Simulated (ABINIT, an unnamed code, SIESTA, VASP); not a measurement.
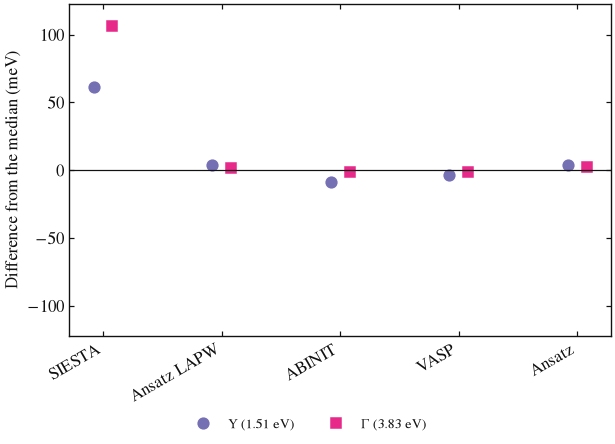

Direct gap at each named k point, for InSe, space group C2/m (No. 12), 4 atoms in the primitive cell; a = 6.18 Å, b = 6.18 Å, c = 5.07 Å, α = 108.68°, β = 108.68°, γ = 38.85°. Five runs by four programs used PBE (no spin polarisation, no spin-orbit coupling) on the same cell and 7×7×6 k mesh. The plot shows each result less the median of the plane-wave and all-electron runs, which the legend gives. In reduced coordinates of the cell that was run, Y is (0, 0, −0.5). The smallest gap over all k points computed is less than these values: 1.14 eV in the unnamed code, from the valence top at (0.429, 0.429, −0.167) in reduced coordinates to the conduction bottom at Y.

**What spread should one expect between these programs?**

The plane-wave and all-electron programs (unnamed code, ABINIT, VASP and unnamed-code LAPW) agree within 13 meV at these points; their potentials differ as well, also in the shells treated as valence. SIESTA departs by up to +107 meV (at Γ).

| program | kind | valence electrons | Y (eV) | Γ (eV) |
| --- | --- | --- | --- | --- |
| SIESTA | local basis | 58 | 1.574 | 3.937 |
| unnamed-code LAPW | all-electron | – | 1.516 | 3.832 |
| ABINIT | plane waves | 38 | 1.504 | 3.829 |
| VASP | plane waves | 38 | 1.509 | 3.829 |
| unnamed code | plane waves | 58 | 1.516 | 3.833 |

Settings. PseudoDojo 0.4 standard (PBE files), Fermi-Dirac smearing of 0.05 eV (SIESTA 5.4.2). all-electron LAPW, Fermi-Dirac smearing of 0.05 eV (unnamed code). JTH PAW PBE v2.0, 599 eV cutoff, Fermi-Dirac smearing of 0.05 eV (ABINIT). VASP PAW PBE potentials, release 64 (In_d, Se), 520 eV cutoff, Fermi-Dirac smearing of 0.05 eV (VASP 6.6.1). Unnamed-code PAW, 420 eV cutoff, Fermi-Dirac smearing of 0.05 eV (unnamed code).

Spin-orbit coupling is left out, which matters for In and Se. LDA, GGA and most meta-GGA functionals understate gaps. The cell comes from a database of computed structures, and whether it is the stable form of this composition wasn't checked. SIESTA: the basis of atomic orbitals isn't converged, which shifts gaps and empty levels.

Wall-clock times with 4 atoms in the input: PBE single point in the unnamed code (2 runs), 9.4 to 28 s each on 2 threads. They ran on various Arm Neoverse and Intel Xeon processors. Each time covers all that its run computed. The hosts were shared with other jobs. The unnamed code was a development build.
